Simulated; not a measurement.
Here is a crystal structure:

```xyz
6
Lattice="3.4920 0.0000 0.0000 -1.7460 3.0242 0.0000 0.0000 0.0000 14.9013" Properties=species:S:1:pos:R:3 pbc="T T T"
Te    0.0000    2.0161    9.3598
Te    1.7460    1.0081    1.9091
Te    1.7460    1.0081    5.5415
Te    0.0000    2.0161   12.9922
Mo    0.0000    2.0161    3.7253
Mo    1.7460    1.0081   11.1760
```

Q: Interpret the file: composition, symmetry and coordination.

A: The stoichiometry is Te$_{2}$Mo. It is primitive hexagonal, space group P6_3/mmc (No. 194). It belongs to the family called 2H molybdenite (MoS₂) type. Cell content 4 Te, 2 Mo; Z = 2. The polyhedra are MoTe6 trigonal prisms; they share edges. The Te atoms are each bonded to three Mo in a trigonal pyramidal arrangement at 2.71 Å. Each Mo atom is coordinated by six Te in a trigonal prismatic arrangement at 2.71 Å. The contacts within bonding distance build Te2Mo layers parallel to (001).

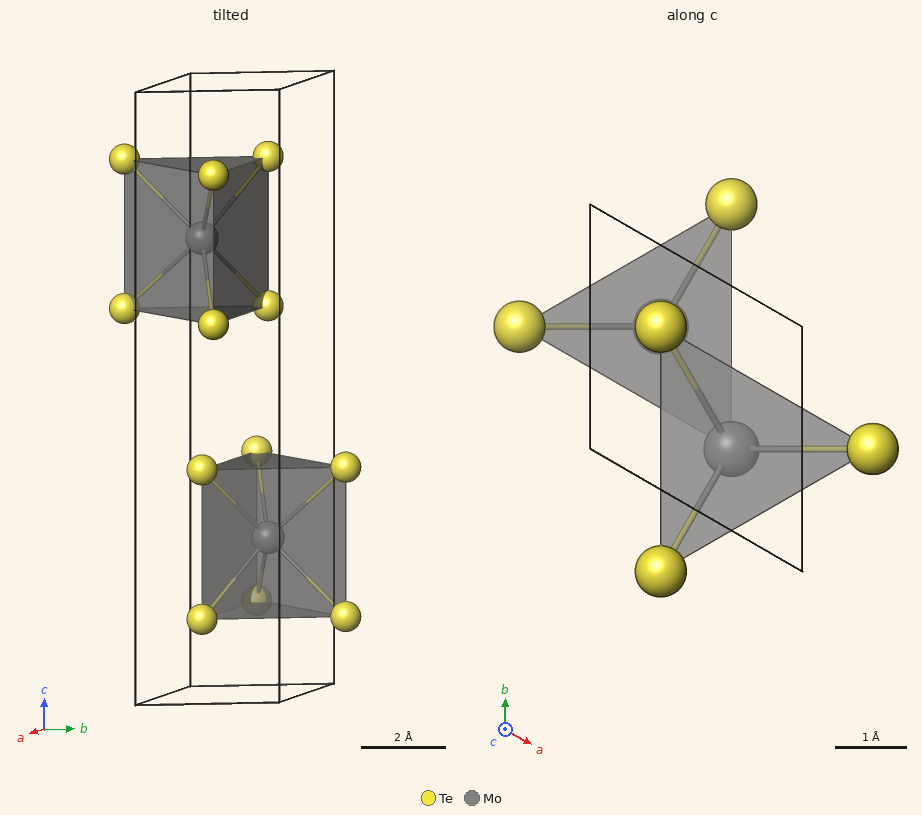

Figure: polyhedral view slightly off an axis and along the c axis. Atoms at the boundary of the conventional unit cell (the box) are drawn once for each face, edge or corner they touch. Some atoms of the next cells are drawn as well. Colours: tellurium yellow, molybdenum grey.

The starting point was a structure listed in the Materials Project. Later steps of the study changed the cell or its atoms. It was run through an electronic-structure code as a DFT input.

Time and hardware: the run behind this (6 atoms in its input, 2 SCF iterations) needed 2.9 min of wall time on one thread of AMD EPYC (Zen 3), with a peak memory of 0.94 GiB. Launch command: `dft run input.yaml --threads 1 --pin off --max-ram 2560MiB --backend cpu --events-out ev --progress --plain --runs-dir out`. The host was shared, so the time is rough. The program was a development build.
